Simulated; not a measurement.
The structure in question:

```xyz
4
Lattice="3.6055 0.0000 0.0000 0.0000 3.6055 0.0000 0.0000 0.0000 3.6055" Properties=species:S:1:pos:R:3 pbc="T T T"
Cr    0.0000    0.0000    0.0000
Cr    0.0000    1.8028    1.8028
Cr    1.8028    0.0000    1.8028
Cr    1.8028    1.8028    0.0000
```

### Interpret the file: composition, symmetry and coordination.

The element is chromium. It belongs to space group Fm-3m (No. 225) and has a face-centred cubic lattice. The arrangement is known as face-centred cubic (Cu type). The cell holds four atoms. About every Cr there are twelve Cr in a cuboctahedral arrangement at 2.55 Å. The bonds build a three-dimensional framework.

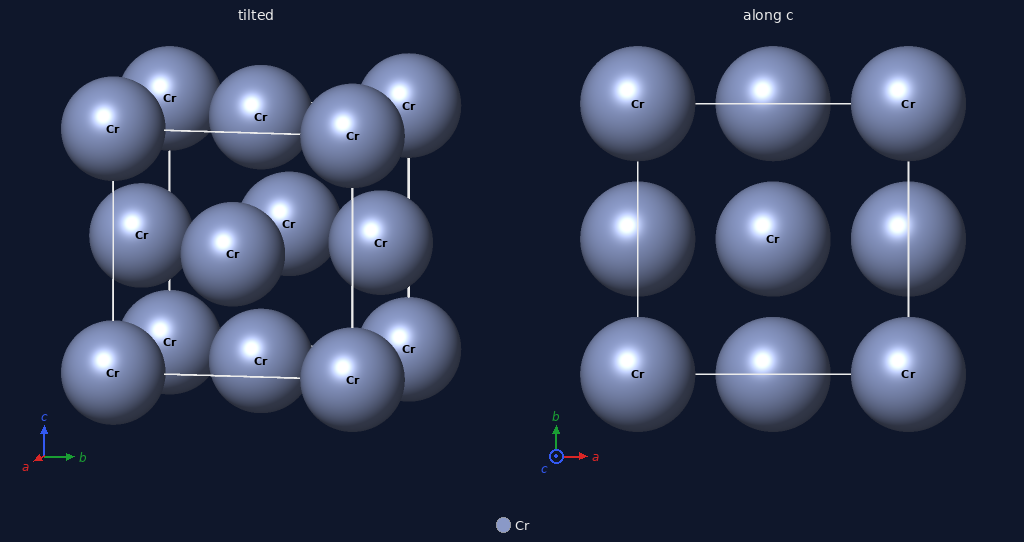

Shown here is a spheres-only view of the crystal, taken slightly off an axis and along the c axis. The frame is the conventional unit cell; atoms at its boundary are shown with their periodic copies. Colours: chromium light blue.

It derives from a structure as deposited in the Crystallography Open Database. The cell was then strained or its atoms displaced on purpose. It went into a calculation with the program.

Cost: the run behind this took 26 s on one thread (processor not recorded). Launch command: `dft run input.yaml --threads 1 --pin off --max-ram 3072MiB --backend cpu --events-out ev --progress --plain --runs-dir out`. The program was a development build.
